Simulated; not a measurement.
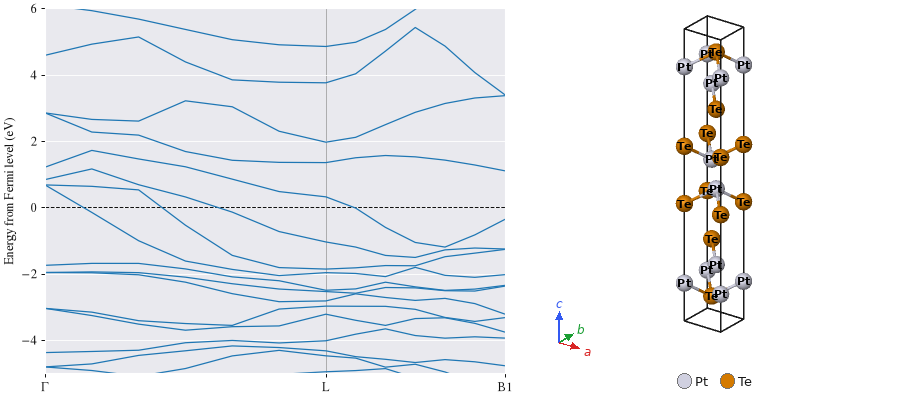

Write a caption that states what the plot shows.

Band structure of PtTe, space group R-3m, 4 atoms in the primitive cell (a = 3.963 Å, c = 19.983 Å (hexagonal axes)), beside the structure. LDA, all-electron LAPW, no spin polarisation, no spin-orbit coupling, 8×8×8 k mesh, Fermi-Dirac smearing of 0.05 eV. Energies are counted from the Fermi level.

A metal: 4 bands cross the Fermi level along this path. Bands cross the Fermi level on every line of the path. At Γ the nearest levels lie 1.75 eV below and 0.67 eV above the Fermi level.

Spin-orbit coupling is left out, which matters for Pt and Te. Bands are joined in order of energy, so crossings between the computed points show as kinks or gaps. In reduced coordinates of the cell that was run, L is (0.5, 0, 0) and B1 is (0.5, 0.186, −0.186).

Timing: the LDA band structure behind this (4 atoms in its input) took 69 s of wall time on 2 threads of Arm Neoverse V1, with a peak memory of 0.96 GiB. The host was shared with other jobs. The program was a development build.
